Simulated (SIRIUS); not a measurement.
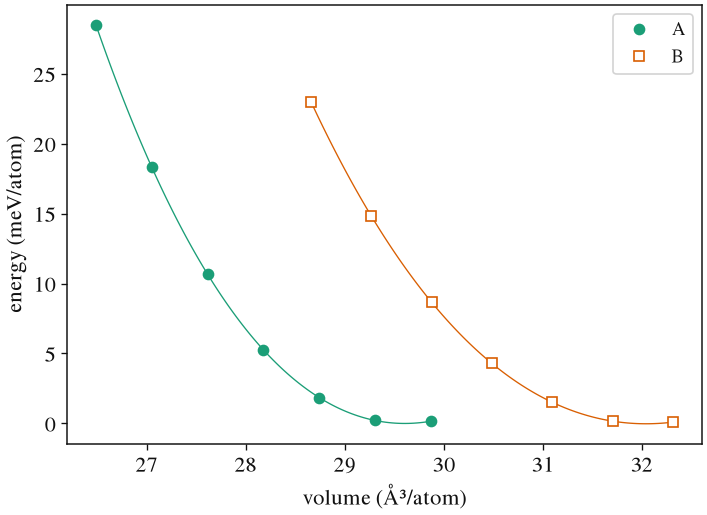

The figure compares two calculations of the energy against volume, each curve from its own zero. The first is for TlCl, space group Pm-3m (No. 221).

The cell holds 2 atoms.

Calculation (SIRIUS 7.10.0): plane-wave DFT, no spin polarisation; energies at scaled volumes of the given cell, shape and fractions fixed, counted from the fit's minimum, third-order Birch-Murnaghan fit. Level: PBE.

```
       setting                       value
        k mesh                       7×7×7
   occupations                 Fermi–Dirac
smearing width                     0.05 eV
    potentials  dojo sr pbe 0.4.1 standard
   wave cutoff                    849.1 eV
density cutoff                     3397 eV
```

In the second, Tl is replaced by Rb on all its sites, which gives RbCl in the same structure. The second calculation uses wave cutoff 806.682 eV.

**Which of A and B is the second calculation, and what did the change do?**

B. The equilibrium volume rises from 29.61 to 32.04 Å³/atom (+8.2 %) and the bulk modulus falls from 22.2 to 16.6 GPa (−25 %).

For TlCl, limits of the calculation: spin-orbit coupling left out, heavy elements.

V0 and the bulk modulus come from third-order Birch–Murnaghan fits.

Run times: of two timed runs behind this (PBE equation of state; inputs of 2 atoms), the shorter took 3.3 min of wall time and the longer 4 min, on one thread of Arm Neoverse V1. The hosts were shared, so the times are rough.
